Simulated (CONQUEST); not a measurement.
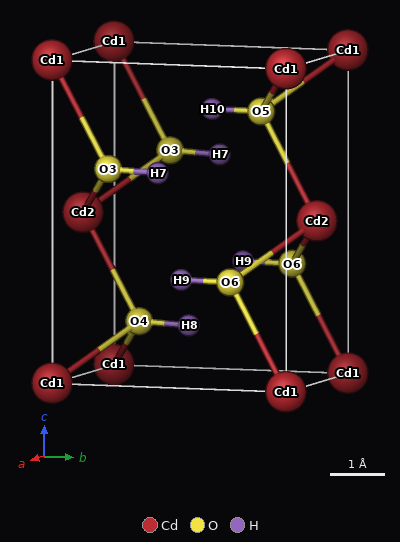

Figure 1. The structure as given in the input (ball-and-stick view of the cell of the calculation, seen slightly off an axis; atoms are numbered from 1 in the order of the input).

# Run report: CdH₂O₂, geometry relaxation (part 1 of 2)

CdH₂O₂ (10 atoms in the cell), computed with Kohn-Sham DFT of a periodic cell, AM05, PseudoDojo NC LDA, spin-polarised (CONQUEST 1.3).

The structure derives from a Materials Project entry. It belongs to a series of runs on one base structure; here: atoms moved at random by about 0.02 A.

## Input file
```
IO.Title CdH2O2
IO.Coordinates coords.dat
IO.FractionalAtomicCoords F
IO.Iprint 2
IO.Iprint_init 1
General.NumberOfSpecies 3
General.PseudopotentialType hamann
General.DistanceUnits A
General.FunctionalType -120135
General.DifferentFunctional T
AtomMove.TypeOfRun cg
AtomMove.FullStress T
Grid.GridCutoff 100
DM.SolutionMethod diagon
Diag.MPMesh T
Diag.GammaCentred T
Diag.MPMeshX 5
Diag.MPMeshY 4
Diag.MPMeshZ 3
Diag.kT 0.00183747
minE.SCTolerance 1e-6
Diag.SmearingType 1
Diag.MPOrder 1
SC.MaxIters 100
IO.AtomChargeOutput T
Spin.SpinPolarised T
Spin.FixSpin T
SC.LinearMixingFactor 0.3
SC.MaxPulay 8
Spin.Magn 1
AtomMove.NumSteps 30
AtomMove.WriteExtXYZ T
AtomMove.OutputFreq 1
AtomMove.WriteXSF F
AtomMove.MaxForceTol 1e-3
AtomMove.CGLineMin safe
IO.DumpChargeDensity T
IO.DumpTotPot T
%block ChemicalSpeciesLabel
1 112.410 Cd
2 16.000 O
3 1.010 H
%endblock
```

Machine: 1 thread of AMD EPYC (Zen 3), 16 GiB of memory available, shared host.

Launched with:
```bash
Conquest
```

## Output
```
Simulation cell dimensions:     3.5155 A  x     4.6430 A  x     6.0891 A

      Atomic coordinates (A )
         Atom         X         Y         Z  Species
            1    0.0456    8.7733    0.0163        1
            2    3.3673    8.7733    5.7696        1
            3    0.0053    2.0924    7.7102        2
            4    3.3270    2.0924    1.9569        2
            5    3.3157    6.6639    9.5849        2
            6    6.6374    6.6639    3.8316        2
            7    0.0427    3.9658    7.6321        3
            8    3.3644    3.9658    1.8788        3
            9    0.0163    4.8327    3.8585        3
           10    3.3380    4.8327    9.6118        3

         Monkhorst-Pack mesh:   5 x   4 x   3 gamma-centred
        This calculation includes non-local pseudopotentials,
         with a maximum core radius of      6.76493762

    Job title: CdH2O2
    Job to be run: CG atomic relaxation

    Ground state search:
      Support functions represented with PAO basis
      1:1 PAO to SF mapping
      Spin-polarised electrons; population difference fixed at   1.000000
      Solving for the K matrix using diagonalisation
      Using order  1 Methfessel-Paxton smearing

    Integration grid size:     32 x   40 x   60

    Integration grid spacing:  0.110 A  x 0.116 A  x 0.101 A

    Number of species:  3
    --------------------------------------------------------
    |   #  mass (au)  Charge (e)  SF Rad (A )  NSF  Label  |
    --------------------------------------------------------
    |   1    112.410      20.000        3.714   10  Cd     |
    |   2     16.000       6.000        2.786    4  O      |
    |   3      1.010       1.000        3.714    1  H      |
    --------------------------------------------------------
          SCF tolerance:                 0.00000100
          SCF iterations:               100

    LibXC version:  6. 2. 2
    Using the GGA functional Armiento & Mattsson 05
    Using the GGA functional Armiento & Mattsson 05

           radial cut-off to be used is taken to be max PAO cut-off radius for this species:    6.764938

           greatest ang. mom. for making density from PAOs:  2

           radial cut-off to be used is taken to be max PAO cut-off radius for this species:    4.856058

           greatest ang. mom. for making density from PAOs:  1

           radial cut-off to be used is taken to be max PAO cut-off radius for this species:    6.727264

           greatest ang. mom. for making density from PAOs:  0
    Minimum blocs/proc is     1200. Maximum blocs/proc is     1200
    set_atom_dens: In set_atomic_density, electrons (spin=1):      34.500000000000
    set_atom_dens: In set_atomic_density, electrons (spin=2):      33.500000000000
 matrix_size & matrix_size_padH =           40          40

    Screened ion int: energy:    -343.638717628766 Ha

    cg_run: starting relaxation with safemin line minimisation
    cg_run: Tolerance:   0.0019 Ha/A  Maximum steps:   30
      PulayMixSC: Starting Pulay mixing, A_up =  0.300 A_dn =  0.300
      PulayMixSC: Spin populations are fixed.
          Harris-Foulkes Energy            :      -418.600601622474244 Ha
          Free Energy (E-TS)               :      -418.600608293134314 Ha
      PulayMixSC: Pulay iteration     1 residual:              0.67045E-02
          Harris-Foulkes Energy            :      -418.274290229180679 Ha
          Free Energy (E-TS)               :      -418.274296640331897 Ha
      PulayMixSC: Pulay iteration     2 residual:              0.35326E-02
          Harris-Foulkes Energy            :      -418.191425334574774 Ha
          Free Energy (E-TS)               :      -418.191453568383508 Ha
      PulayMixSC: Pulay iteration     3 residual:              0.14700E-02
          Harris-Foulkes Energy            :      -418.186818572469178 Ha
          Free Energy (E-TS)               :      -418.186844788961196 Ha
      PulayMixSC: Pulay iteration     4 residual:              0.28645E-03
          Harris-Foulkes Energy            :      -418.186638504326368 Ha
          Free Energy (E-TS)               :      -418.186669235347381 Ha
      PulayMixSC: Pulay iteration     5 residual:              0.11480E-03
          Harris-Foulkes Energy            :      -418.186612572527622 Ha
          Free Energy (E-TS)               :      -418.186643480758164 Ha
      PulayMixSC: Pulay iteration     6 residual:              0.61829E-04
          Harris-Foulkes Energy            :      -418.186614781703781 Ha
          Free Energy (E-TS)               :      -418.186645017615831 Ha
      PulayMixSC: Pulay iteration     7 residual:              0.22550E-04
          Harris-Foulkes Energy            :      -418.186613450928064 Ha
          Free Energy (E-TS)               :      -418.186643806802579 Ha
      PulayMixSC: Pulay iteration     8 residual:              0.14907E-04
          Harris-Foulkes Energy            :      -418.186620688665926 Ha
          Free Energy (E-TS)               :      -418.186651211325795 Ha
      PulayMixSC: Pulay iteration     9 residual:              0.40635E-04
          Harris-Foulkes Energy            :      -418.186612159589060 Ha
          Free Energy (E-TS)               :      -418.186642685742129 Ha
      PulayMixSC: Pulay iteration    10 residual:              0.11376E-04
          Harris-Foulkes Energy            :      -418.186611429772029 Ha
          Free Energy (E-TS)               :      -418.186641891514398 Ha
[... 417 further cycles ...]
      PulayMixSC: Pulay iteration     6 residual:              0.17819E-05
          Harris-Foulkes Energy            :      -418.244779809156285 Ha
          Free Energy (E-TS)               :      -418.244788544535140 Ha
      PulayMixSC: Pulay iteration     7 residual:              0.67805E-06
      PulayMixSC: Reached SCF tolerance of  0.67805E-06 after      7 iterations
      | Number of electrons (u/d)=        34.500011       33.500008
      | GS Energy with kT -> 0   =      -418.244785632742150 Ha
      | Free Energy as E-TS      =      -418.244788544535140 Ha
      |* Harris-Foulkes energy   =      -418.244779809156285 Ha
      |* DFT total energy        =      -418.244779803658275 Ha
      get_E_and_F: Change in energy during last step of electronic optimisation:  0.14173E-06

      safemin: Interpolating minimum

      PulayMixSC: Starting Pulay mixing, A_up =  0.300 A_dn =  0.300
      PulayMixSC: Spin populations are fixed.
          Harris-Foulkes Energy            :      -418.245011417916714 Ha
          Free Energy (E-TS)               :      -418.245026936232080 Ha
      PulayMixSC: Pulay iteration     1 residual:              0.73851E-04
          Harris-Foulkes Energy            :      -418.244974711985719 Ha
          Free Energy (E-TS)               :      -418.244987796171870 Ha
      PulayMixSC: Pulay iteration     2 residual:              0.41294E-04
          Harris-Foulkes Energy            :      -418.244964880402563 Ha
          Free Energy (E-TS)               :      -418.244976136199170 Ha
      PulayMixSC: Pulay iteration     3 residual:              0.25433E-04
          Harris-Foulkes Energy            :      -418.244963835854378 Ha
          Free Energy (E-TS)               :      -418.244974751632924 Ha
      PulayMixSC: Pulay iteration     4 residual:              0.14976E-04
          Harris-Foulkes Energy            :      -418.244963511311880 Ha
          Free Energy (E-TS)               :      -418.244974255627767 Ha
      PulayMixSC: Pulay iteration     5 residual:              0.10612E-04
          Harris-Foulkes Energy            :      -418.244963471152744 Ha
          Free Energy (E-TS)               :      -418.244974209394911 Ha
      PulayMixSC: Pulay iteration     6 residual:              0.33467E-05
          Harris-Foulkes Energy            :      -418.244963286108600 Ha
          Free Energy (E-TS)               :      -418.244974064535370 Ha
      PulayMixSC: Pulay iteration     7 residual:              0.29046E-05
          Harris-Foulkes Energy            :      -418.244963279378055 Ha
          Free Energy (E-TS)               :      -418.244974067442797 Ha
      PulayMixSC: Pulay iteration     8 residual:              0.88056E-06
      PulayMixSC: Reached SCF tolerance of  0.88056E-06 after      8 iterations
      | Number of electrons (u/d)=        34.500011       33.500008
      | GS Energy with kT -> 0   =      -418.244970471421198 Ha
      | Free Energy as E-TS      =      -418.244974067442797 Ha
      |* Harris-Foulkes energy   =      -418.244963279378055 Ha
      |* DFT total energy        =      -418.244963278351634 Ha

      force: Forces on atoms (Ha/A )
      force:  Atom   X              Y              Z
      force:     1   0.0014069061   0.0000613686   0.0003258261
      force:     2   0.0014111814   0.0000585311   0.0003021425
      force:     3  -0.0007982810   0.0010500272   0.0005368662
      force:     4  -0.0007968920   0.0010178378   0.0005561842
      force:     5  -0.0006965347  -0.0016254191   0.0000403986
      force:     6  -0.0006945835  -0.0016238760   0.0000382053
      force:     7  -0.0001159325   0.0004220172  -0.0000190479
      force:     8  -0.0001165273   0.0004267782  -0.0000218922
      force:     9   0.0002522513  -0.0000361516  -0.0002792089
      force:    10   0.0002517793  -0.0000381402  -0.0002753928

      force: Maximum force :        0.00162542(Ha/A ) on atom         5 in y direction
      force: Force Residual:        0.00122903 Ha/A
      force: Total stress:         -2.16511722     0.01717005    -0.00848893 GPa
                             0.01717005     1.53948822     0.04975559
                            -0.00848893     0.04975559    -2.42409550
      force: Average pressure:      1.01657484 GPa

      get_E_and_F: Change in energy during last step of electronic optimisation:  0.67305E-08
      safemin: exit after    3 iterations with energy     -418.2449632794 Ha

      Simulation cell dimensions:     3.5155 A  x     4.6430 A  x     6.0891 A

      Atomic coordinates (A )
         Atom         X         Y         Z  Species
            1    0.0038    0.0037    0.0264        1
            2    3.3254    0.0037    5.7797        1
            3    0.0137    2.2121    7.6876        2
            4    3.3354    2.2121    1.9341        2
            5    3.3337    6.5692    9.6259        2
            6    0.0121    6.5693    3.8725        2
            7    0.0377    4.3417    7.6551        3
            8    3.3594    4.3417    1.9018        3
            9    0.0302    4.4388    3.8269        3
           10    3.3519    4.4387    9.5803        3

    GeomOpt - Iter:    7 MaxF:   0.00162542 Ha/A  E:    -418.24496328 Ha dE:    -0.00004384 Ha

    Force Residual:              0.00122903 Ha/A
    Maximum force:               0.00162542 Ha/A
    Force tolerance:             0.00188973 Ha/A
    Energy change:              -0.00004384 Ha

    GeomOpt converged in    7 iterations
    cg_run: maximum force below threshold:      0.00163 Ha/A

    BIBLIOGRAPHY: Please consider citing the following references in the conquest.bib file

    CONQUEST:         Bowler2002pt, Miyazaki2004, Nakata2020
    Basis:            Bowler2019
    DM:               Bowler:2006xr
    Pseudopotentials: Hamann2013, Bowler2019
    XC references from LibXC:
      R. Armiento and A. E. Mattsson.,  Phys. Rev. B 72, 085108 (2005)
      R. Armiento and A. E. Mattsson.,  Phys. Rev. B 72, 085108 (2005)

    Warnings written to file Conquest_warnings; please check
```

## File coords.dat
```
    3.5155259650     0.0000000000     0.0000000000
    0.0000000000     4.6429792900     0.0000000000
    0.0000000000     0.0000000000     6.0890695860
10
  0.0241094771   4.6426217806   0.0086221225 1 T T T
  1.7818724596   4.6426217806   3.0531569155 1 T T T
  0.0028212096   1.1072437721   4.0800754567 2 T T T
  1.7605841921   1.1072437721   1.0355406637 2 T T T
  1.7545919781   3.5263659857   5.0721218963 2 T T T
  3.5123549606   3.5263659857   2.0275871033 2 T T T
  0.0226083475   2.0986127101   4.0387398078 3 T T T
  1.7803713300   2.0986127101   0.9942050148 3 T T T
  0.0086446783   2.5573669219   2.0418355261 3 T T T
  1.7664076608   2.5573669219   5.0863703191 3 T T T
```

## File coord_next.dat
```
      6.64338126078584246      0.00000000000000000      0.00000000000000000
      0.00000000000000000      8.77395926427263895      0.00000000000000000
      0.00000000000000000      0.00000000000000000     11.50667387639488126
      10
      0.00375096138221603      0.00369141006232970      0.02638947190434353     1  T  T  T
      3.32543750046223119      0.00369723965185740      5.77973610552293593     1  T  T  T
      0.01367426505093195      2.21205364263776927      7.68758625895087544     2  T  T  T
      3.33536375970607146      2.21211822261924329      1.93411179435929559     2  T  T  T
      3.33371466833210928      6.56915311662114387      9.62585862201541076     2  T  T  T
      0.01205863075976892      6.56927103386224243      3.87253983006662361     2  T  T  T
      0.03773009270641985      4.34165119631495955      7.65513016055691597     3  T  T  T
      3.35942383840293557      4.34170818076121723      1.90176786295902001     3  T  T  T
      0.03021133403801248      4.43881961189615293      3.82693775619887777     3  T  T  T
      3.35190214186819002      4.43870617424613290      9.58028759843102051     3  T  T  T
```

The AM05 relaxation behind this took 12 min on one thread of AMD EPYC 7R13 (Zen 3). The machine was shared with other jobs.
